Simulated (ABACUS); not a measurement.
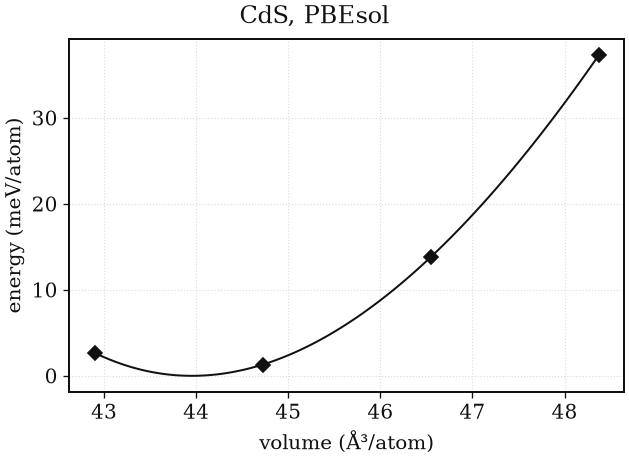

The plot gives the computed energy against volume for CdS, space group P3m1 (No. 156).

Structure:
```
Cd S
1.0
     4.26117    0.00000    0.00000
    -2.13058    3.69028    0.00000
     0.00000    0.00000    5.80417
Cd S
1 1
Direct
  0.00000 0.00000 0.44269
  0.66667 0.33333 0.43431
```

How it was computed, with ABACUS 3.10.1: DFT in plane waves or numerical atomic orbitals with pseudopotentials, no spin polarisation; energies at scaled volumes of the given cell, shape and fractions fixed, counted from the fit's minimum, third-order Birch-Murnaghan fit. Level: PBEsol.

- k mesh: 5×5×4
- occupations: Fermi–Dirac
- smearing width: 0.05 eV
- potentials: SG15 ONCV 1.2 PBE
- wave cutoff: 1401 eV
- density cutoff: 5606 eV
- program settings: basis DZP

This calculation gives: equilibrium volume 43.95 Å³/atom and bulk modulus 32.2 GPa.

Now the level changes from PBEsol to r2SCAN. How do these quantities change?

The equilibrium volume rises from 43.95 to 44.83 Å³/atom (+2.0 %) and the bulk modulus hardly changes (32.2 and 32.0 GPa).

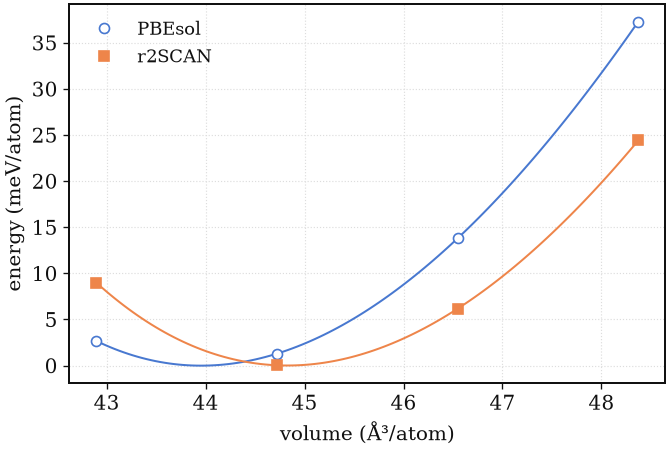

The two results together.

For both, limits of the calculation: home made orbitals; the atomic fractions, and in a volume scan the shape, are frozen while scaling, which makes layered, chain and framework solids too stiff.

V0 and the bulk modulus come from third-order Birch–Murnaghan fits.

Wall-clock times with 2 atoms in the input: PBEsol equation of state (5 runs), 4.7 to 23 s each; r2SCAN equation of state (5 runs), 13 to 61 s each. They ran on 4 MPI ranks of Intel Xeon Platinum 8375C (Ice Lake). Launch command: `OMP_NUM_THREADS=1 mpirun -np 4 abacus > log`. Each time covers all that its run computed. The hosts were shared with other jobs, which can slow a run.
